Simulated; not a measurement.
Consider WO$_{3}$.

The calculation's input:

```
crystal:
  lattice:
    - [5.393750133, 0.0, 0.0]
    - [0.0, 5.393750133, 0.0]
    - [0.0, 0.0, 3.8198538442]
  atoms:
    - { symbol: W, position: [0.5, 0.0, 0.9733891022] }
    - { symbol: W, position: [0.0, 0.5, 0.0266108978] }
    - { symbol: O, position: [0.25, 0.75, 0.0] }
    - { symbol: O, position: [0.75, 0.75, 0.0] }
    - { symbol: O, position: [0.75, 0.25, 0.0] }
    - { symbol: O, position: [0.25, 0.25, 0.0] }
    - { symbol: O, position: [0.5, 0.0, 0.4895444443] }
    - { symbol: O, position: [0.0, 0.5, 0.5104555557] }
basis:
  ecutwfc: 520.0
kpoints:
  mp_grid: { grid: [6, 6, 8] }
hamiltonian:
  xc: pbesol
  pseudopotentials: { kind: paw, paw: { folder: soft_1 } }
scf:
  occupations: { method: gaussian, width: 0.05 }
output:
  forces: true
  stress: true
  eigenvalues: true
  write_density: true
  write_potential: true
  elf: true
  volumetric_format: npy
```

Launched as:

```sh
dft run input.yaml --threads 2 --pin off --max-ram 4096MiB --backend cpu --events-out ev --progress --plain --runs-dir out
```

Below, planes, directions and counts refer to the conventional cell (a = 5.39 Å, b = 5.39 Å, c = 3.82 Å, α = 90.00°, β = 90.00°, γ = 90.00°).

Space group P4/nmm; changed on purpose from its base cell (shift of W1 along [0 0 1], its symmetry partners moved alike: +0.150 A in the relaxed cell; c/a of the conventional cell at fixed volume 0.7082); not relaxed (largest force 0.7 eV/Å); computed pressure about −3 GPa in this cell; PAW files of the earlier set (soft_1).

Theory: DFT PBEsol, scalar-relativistic, plane waves, PAW.

Q: What can the converged valence pseudo-density and electron localisation function tell about the bonding?

A: W–O (1.91 Å): the density is about 1.1 e/Å³ at the midpoint; the ELF peaks at about 0.80 in the valence shell of O, 0.6 Å from its nucleus, and drops to about 0.25 between the two atoms.

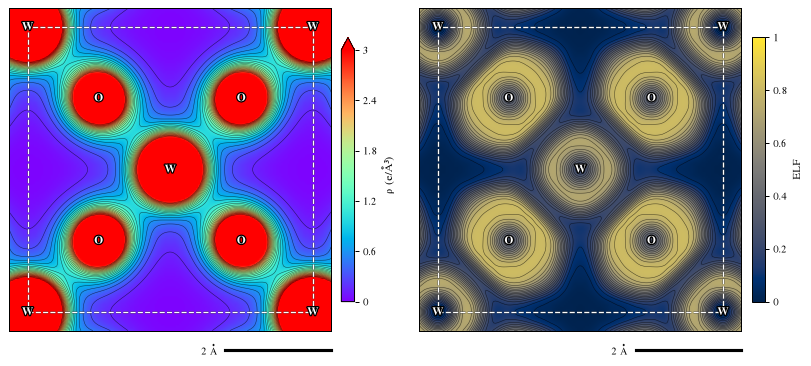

Computed valence pseudo-density and electron localisation function on the (001) plane of the conventional cell, in this order. 

In a PAW calculation such maps are meaningful between the atoms, not at the nuclei.

Run time: the PBEsol single point behind this (8 atoms in its input) took 28 s on 2 threads of Arm Neoverse N1, with a peak memory of 0.53 GiB. The host was shared with other jobs. The program was a development build.
